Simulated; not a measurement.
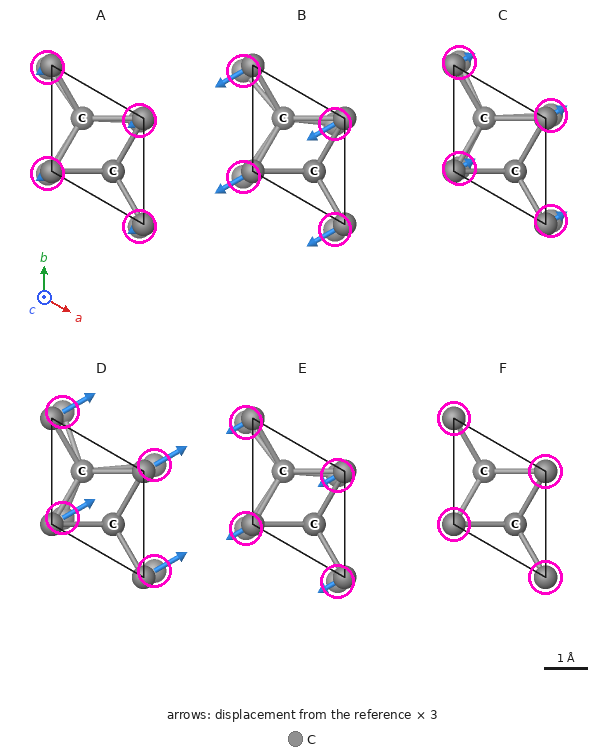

A scan of a crystal of C (P6_3/mmc): a C atom (one in each cell of 8 atoms) is moved towards the nearest copy of atom 1 (C) at 2.518 Å, all else fixed. The picture is a ball-and-stick view of the cell of the calculation, seen along the c axis. The ringed atoms are those of the scanned coordinate. Blue arrows: displacements from the reference.

These are results of DFT PBE, scalar-relativistic, plane waves, PAW, not measurements. (plane-wave cutoff 420 eV; k-point mesh 12 × 12 × 4; occupations gaussian; smearing width 0.05 eV; no spin polarisation). Energies (free energies at the smearing named) are counted from the relaxed crystal.

Order these geometries by energy, lowest first.

Answer. Lowest first: F (the displacement 0.00 Å, 0 meV/cell), A (the displacement 0.1125 Å, 236 meV/cell), C (the displacement −0.15 Å, 420 meV/cell), E (the displacement 0.1875 Å, 654 meV/cell), B (the displacement 0.2625 Å, 1273 meV/cell), D (the displacement −0.30 Å, 1652 meV/cell). Over the whole scan: of the computed points the lowest is at the displacement 0.00 Å, 0 meV/cell. A fit over the points gives a curvature at zero of about 37 eV/Å². The well is symmetric. At the highest point the shortest interatomic distance is 1.31 Å, against 1.54 Å in the reference. The distortion takes the space group from P6_3/mmc to P1.

Timing: 9 of the runs behind this (PBE single point; inputs of 8 atoms) took 5 to 34 s of wall time each (median 26 s), on 2 threads of Intel Xeon at 2.5 GHz (Skylake/Cascade Lake). Launch command: `dft run input.yaml --threads 2 --pin off --max-ram 5120MiB --backend cpu --events-out ev --progress --plain --runs-dir out`. The hosts were shared, so the times are rough. The program was a development build.
